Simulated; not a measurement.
# CsCaH3: what the fields show

Input

```
crystal:
  lattice:
    - [4.621186, 0.0, 0.0]
    - [0.0, 4.621186, 0.0]
    - [0.0, 0.0, 4.621186]
  atoms:
    - { symbol: Cs, position: [0.0, 0.0, 0.0] }
    - { symbol: Ca, position: [0.5, 0.5, 0.5] }
    - { symbol: H, position: [0.5, 0.5, 0.0] }
    - { symbol: H, position: [0.0, 0.5, 0.5] }
    - { symbol: H, position: [0.5, 0.0, 0.5] }
hamiltonian:
  xc: pbe
  pseudopotentials: { kind: paw }
kpoints:
  mp_grid: { grid: [6, 6, 6] }
scf:
  occupations: { method: fermi_dirac, width: 0.05 }
output:
  forces: true
  stress: true
  eigenvalues: true
  write_density: true
  write_potential: true
  elf: true
  volumetric_format: npy
relax:
  f_tol: 0.01
  max_steps: 40
  cell: { stress_tol: 0.05, p_target: 30.0 }
```

Run with:

```sh
dft run input.yaml --threads 2 --pin off --max-ram 5632MiB --backend cpu --events-out ev --progress --plain --runs-dir out
```

Below, planes, directions and counts refer to the conventional cell (a = 3.90 Å, b = 3.90 Å, c = 3.90 Å, α = 90.00°, β = 90.00°, γ = 90.00°).

The fields are those of the run's last geometry, not of the input's.

Space group Pm-3m; a cell that goes back to a database of computed crystals (as listed there, or changed since), not necessarily the ambient phase; computed pressure about 30 GPa in this cell.

Method: Kohn-Sham DFT of a periodic cell, PBE, built-in PAW.

In a PAW calculation such maps are meaningful between the atoms, not at the nuclei.

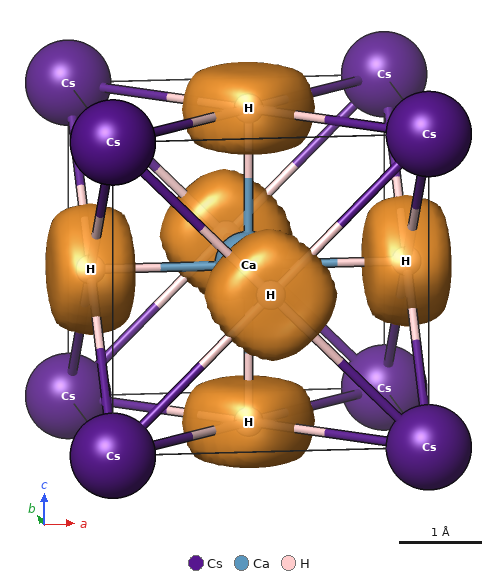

Figure 1. Isosurface of the ELF at 0.85 (orange), seen at an oblique angle. Core shells and regions of very low density are left out. Sticks mark near contacts.

Identify the bonds, lone pairs and shells in this picture.

Answer. At this value the surface marks out three regions around hydrogen nuclei, counted in one cell of 5 atoms. Any copies at cell faces, edges or corners count once.


Ca–H (1.95 Å): the ELF climbs to about 1 towards the hydrogen: an ionic contact to a hydride ion. Cs–H (2.76 Å): the ELF climbs to about 1 towards the hydrogen (a hydride-like H with a filled shell, bound largely ionically).

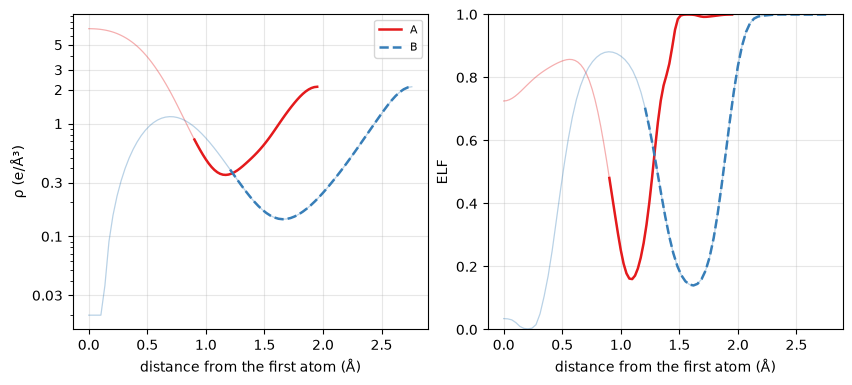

Figure 2. Valence pseudo-density and ELF along straight lines between neighbouring atoms. Thin, pale parts lie inside the atomic spheres.

Which curve belongs to which contact (Ca–H and Cs–H)? The first atom named is at distance zero.

Answer. Curve A: Ca–H (1.95 Å): the density is about 0.53 e/Å³ at the midpoint; the ELF climbs to about 1 towards the hydrogen: an ionic contact to a hydride ion. Curve B: Cs–H (2.76 Å): the density is about 0.22 e/Å³ at the midpoint; the ELF climbs to about 1 towards the hydrogen; a hydride-like H with a filled shell, bound largely ionically.

Metal or insulator at this level of theory?

Answer. It is gapped, with a Kohn–Sham gap of 1.9 eV at the computed k-points, an upper bound to the gap of this method.

The PBE cell relaxation behind this (5 atoms in its input) took 3.5 s (wall time) on 2 threads of AMD EPYC 9R45 (Zen 5), with a peak memory of 0.45 GiB. The host was shared, so the time is rough. The program was a development build.
